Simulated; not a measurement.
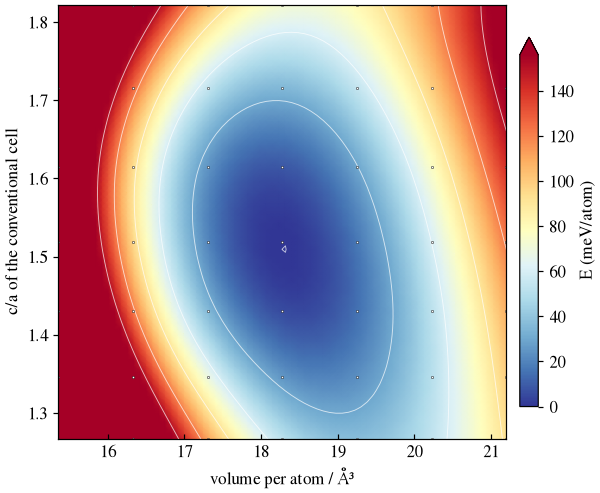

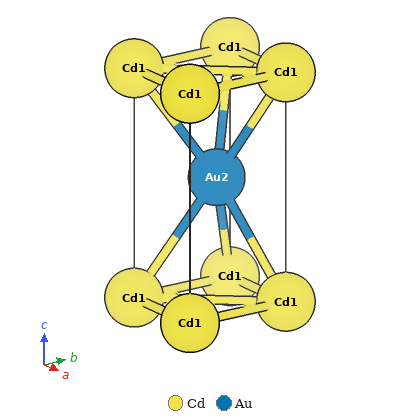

Energy landscape of CdAu (P-6m2, No. 187; 2 atoms in the cell). The energy is mapped over volume and the cell's shape. First axis: volume per atom. Second axis: c/a of the conventional cell. Nothing is relaxed (symmetry fixes all fractional coordinates). The grid has 7 × 7 points. Points are written as (first, second). Energies are in meV/atom, from the lowest grid point. Computed with an electronic-structure code, DFT PBEsol, scalar-relativistic, plane waves, PAW. Settings: cutoff 420 eV, k-mesh 18×18×12 in the order of the run's cell vectors, gaussian smearing 0.15 eV, no spin polarisation.

Drawn: a smooth colour map with a few white contour lines, dots at the grid points, one colour for all values above the top of the scale. Between grid points the surface is interpolated. The second picture is the structure at the lowest point

> Summarise what can be read from the map.

The lowest grid point is at (18.28 Å³, 1.519). No other kind of well shows on this grid. The highest grid point, (15.35 Å³, 1.266), lies 443 meV/atom above the lowest. Round the minimum the valley is somewhat tilted: raising volume per atom shifts the best value of c/a of the conventional cell downwards (coupling k₁₂/√(k₁₁k₂₂) about 0.3).

The values on the grid:

```tsv
c/a of the conventional cell ↓, volume per atom →	15.35	16.33	17.30	18.28	19.25	20.23	21.20
1.823	358	191	104	73	81	116	170
1.715	276	127	54	35	54	98	160
1.614	241	95	25	9	29	76	140
1.519	249	96	21	0	17	60	122
1.430	290	123	36	6	15	52	108
1.346	359	173	70	26	23	51	99
1.266	443	234	112	52	37	54	92
```

The input of one point:

```yaml
crystal:
  lattice:
    - [3.0288123484, 0.0, 0.0]
    - [-1.5144061742, 2.623028437, 0.0]
    - [0.0, 0.0, 4.6015363125]
  atoms:
    - { symbol: Cd, position: [0.0, 0.0, 0.0] }
    - { symbol: Au, position: [0.3333333333, 0.6666666667, 0.5] }
basis:
  ecutwfc: 420
kpoints:
  mp_grid: { grid: [18, 18, 12] }
hamiltonian:
  xc: pbesol
scf:
  occupations: { method: gaussian, width: 0.15 }
output:
  forces: true
  stress: true
  eigenvalues: true
```

Time for the 49 points that were run: 7.2 min on 1 thread of Intel(R) Xeon(R) Gold 6455B (Sapphire Rapids), on a shared host.
